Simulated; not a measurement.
# Mending a single-point calculation on Ge

System: Ge (Cmmm, 1 atom in the cell).
Method of the first run: DFT, PBE, plane waves, PAW.

The structure derives from a Materials Project entry. Text and figures count atoms from 1; the logs count them from 0 in places.

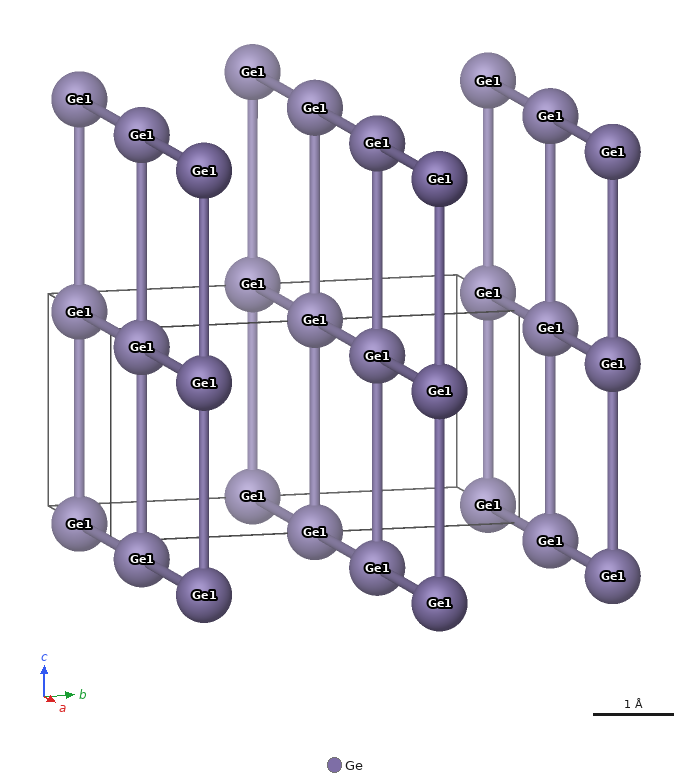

Figure 1. The input geometry (ball-and-stick view of the cell 2 times as large as that of the calculation, set on its symmetry axes, repeated 3 × 1 × 2, seen slightly off an axis; atoms are numbered from 1 in the order of the input).

**Input, the first run**
```yaml
crystal:
  lattice:
    - [1.432077725, -2.6655289, 0.0]
    - [1.432077725, 2.6655289, 0.0]
    - [0.0, 0.0, 2.698231]
  atoms:
    - { symbol: Ge, position: [0.5, 0.5, 0.0] }
basis:
  ecutwfc: 30
kpoints:
  mp_grid: { grid: [20, 20, 18] }
hamiltonian:
  xc: pbe
scf:
  occupations: { method: gaussian, width: 0.15 }
  max_iter: 100
output:
  forces: true
  eigenvalues: true
  stress: true
```

Command:
```bash
dft run input.yaml --threads 1 --pin off --max-ram 2560MiB --backend cpu --events-out ev --progress --plain --runs-dir out
```

Hardware: 1 thread of Intel Xeon @ 2.70GHz, 189 GiB of memory available, shared host.

**Output (the first run)**
```
Error: inconsistent input (basis.ecutwfc, kpoints): the smallest per-k basis holds n_pw = 6 plane waves (k-point 63, counted from 0 among those solved) but the deck needs at least 8 band(s) per channel, and no run solves more bands than the smallest per-k basis has plane waves; raise basis.ecutwfc until the smallest per-k basis, which caps the automatic band count, holds at least 8 plane waves
```

What went wrong, and how is the input to be mended?

Answer. A setting was made wrong on purpose: a cutoff far too low (`basis.ecutwfc`). The plane-wave basis is far from complete, so energies, forces and above all the stress are wrong. The program refused the input: “inconsistent input (basis.ecutwfc, kpoints): the smallest per-k basis holds n_pw = 6 plane waves (k-point 63, counted from 0 among those solved) but the deck needs at least 8 band(s) per channel, and no run solves more bands than the smallest per-k basis has plane waves …”

A run of the same system that converges differs from this input as follows (lines with − go, lines with + come):
```diff
-  ecutwfc: 30
+  ecutwfc: 420
-  max_iter: 100
```

**Output, shortened to warnings, some set-up lines, iterations and results (the second run)**
```
Basis set: ecut = 420 eV, 401 PW (Γ), exchange–correlation on 48×48×40 points (8 copies of the dense FFT grid, shifted against one another)
Symmetry: 8 space group operations
k-points: 1110 of 7200
Initial density: superposition of atomic densities (neutral atoms: chi_scale 0, normalization atom), corrected by the library's trained network
[...]
SCF iter   1: F=—  HF=-4294.720517 eV  |F-HF|=—  |Δ(HF+E_count)|=         —  Δρ=7.92e-4  dr2=7.79e-5  ethr=1.77e-3  ⟨swp⟩=5.0  Hψ=68347  notcnv=0
SCF iter   2: F=—  HF=-4294.720380 eV  |F-HF|=—  |Δ(HF+E_count)|=   1.37e-4  Δρ=5.98e-4  dr2=4.84e-5  ethr=5.56e-7  ⟨swp⟩=2.0  Hψ=28002  notcnv=0
SCF iter   3: F=—  HF=-4294.720401 eV  |F-HF|=—  |Δ(HF+E_count)|=   2.06e-5  Δρ=2.15e-4  dr2=6.42e-6  ethr=3.46e-7  ⟨swp⟩=2.1  Hψ=19067  notcnv=0
SCF iter   4: F=—  HF=-4294.720407 eV  |F-HF|=—  |Δ(HF+E_count)|=   6.00e-6  Δρ=7.83e-5  dr2=8.23e-7  ethr=4.58e-8  ⟨swp⟩=2.0  Hψ=14320  notcnv=0
SCF iter   5: F=-4294.720406 eV  HF=-4294.720406 eV  |F-HF|=9.46e-8  |Δ(HF+E_count)|=   8.99e-7  Δρ=1.85e-5  dr2=4.34e-8  ethr=5.88e-9  ⟨swp⟩=2.0  Hψ=19668  notcnv=0
SCF iter   6: F=-4294.720406 eV  HF=-4294.720406 eV  |F-HF|=6.49e-10  |Δ(HF+E_count)|=   4.02e-8  Δρ=1.31e-6  dr2=2.69e-10  ethr=3.10e-10  ⟨swp⟩=2.3  Hψ=43699  notcnv=0
SCF 1 converged in 6 iterations: F = -4294.720406 eV  dr2 = 2.69e-10
SCF converged after 6 iterations
Free energy (F): -4294.720406 eV
Harris-Foulkes:  -4294.720406 eV  (|F-HF|=6.49e-10)
Internal energy: -4294.715087 eV  (E = F + TS)
E sigma→0 (E₀):  -4294.717746 eV
Entropy (-TS):   -0.005319 eV (-5.319 meV/atom)
Fermi energy:    9.674016 eV
--- Per-component energies (eV) ---
  E_band       = -131.040783
  E_kinetic    = 109.548030
  E_local      = -2227.706744  (includes V_loc(G=0)·N_el)
  E_nonlocal   = 415.655763
  E_hartree    = 971.510038
  E_xc         = -75.096340
  E_vxc        = -63.886433  (∫ρ·V_xc dr)
  E_paw        = -2017.017240  (= ΣΔE_a)
  E_vpaw       = -307.672755  (= ΣTr[D̂ρ^β])
  E_aug_tail   = 0.000342  (compensation charges beyond the density's cutoff)
  E_ewald      = -1471.608934
  E_smearing   = -0.005319  (= −TS)
  E_closure    = 0.000000  (closes the sum)
  Σ components = -4294.720406   (vs F -4294.720406, Δ=0.00e0)
--- Forces (eV/Å), atoms counted from 1 ---
  atom   1  Ge    -0.00000000     0.00000000     0.00000000
  max |Σ_I F_I| component: 6.31e-30 eV/Å
--- Stress (GPa, compression-positive) ---
       -4.066087       0.000000       0.000000
        0.000000      -5.214198       0.000000
        0.000000       0.000000      -0.821619
  P = ⅓ Tr σ = -3.3673 GPa (-33.673 kbar)
```

**The two runs side by side**

| quantity | the first run | the second run |
| --- | --- | --- |
| outcome | refused | converged |
| free energy per atom (eV) | – | −4294.7204 |
| gap on the mesh (eV) | – | 0.00 |
| pressure (GPa) | – | −3.37 |
| volume per atom (Å³) | – | 20.60 |
| largest force (eV/Å) | – | 0.000 |
| SCF iterations | – | 6 |
| irreducible k-points | – | 1110 |
| plane waves at Γ | – | 401 |
